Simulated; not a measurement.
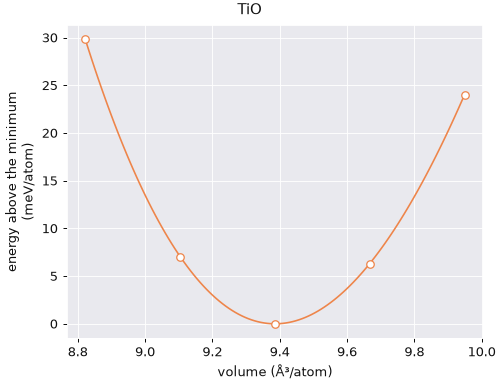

The picture above shows the energy above the minimum against volume for TiO, space group P6_3/mmc (No. 194).

Structure:
```xyz
4
Lattice="2.8188 0.0000 0.0000 -1.4094 2.4411 0.0000 0.0000 0.0000 5.4563" Properties=species:S:1:pos:R:3 pbc="T T T"
Ti    0.0000    1.6274    1.3641
Ti    1.4094    0.8137    4.0922
O     0.0000    0.0000    0.0000
O     0.0000    0.0000    2.7281
```

How it was computed, with an electronic-structure code: third-order Birch-Murnaghan fit to density functional energies at scaled volumes of the given relaxed cell, shape and atoms relaxed at each volume (as far as symmetry leaves them free); energies count from the fitted minimum; plane waves with PAW datasets, Γ-centred k mesh. Level: PBEsol, no spin polarisation.

- wave cutoff: 420 eV
- k mesh: 18×18×8
- occupations: Gaussian
- smearing width: 0.1 eV

From this curve and the settings, what does the calculation give for the pressure at the same points?

The pressure falls from 17.90 GPa at volume 8.823 Å³/atom to −12.98 GPa at 9.949 Å³/atom, and changes sign near 9.39 Å³/atom.

| volume (Å³/atom) | pressure (GPa) |
| --- | --- |
| 8.823 | 17.90 |
| 9.105 | 8.23 |
| 9.386 | −0.01 |
| 9.668 | −7.01 |
| 9.949 | −12.98 |

Keep in mind: no spin polarisation, a magnetic state may lie lower.

Wall time of the runs with 4 atoms in the input, where recorded: PBEsol fixed-volume relaxation (4 runs), 8.7 to 13 s each; PBEsol cell relaxation, 16 s. They ran on one thread of Intel Xeon 6975P-C (Granite Rapids). This isn't a like-for-like benchmark. The hosts were shared with other jobs. The program was a development build.
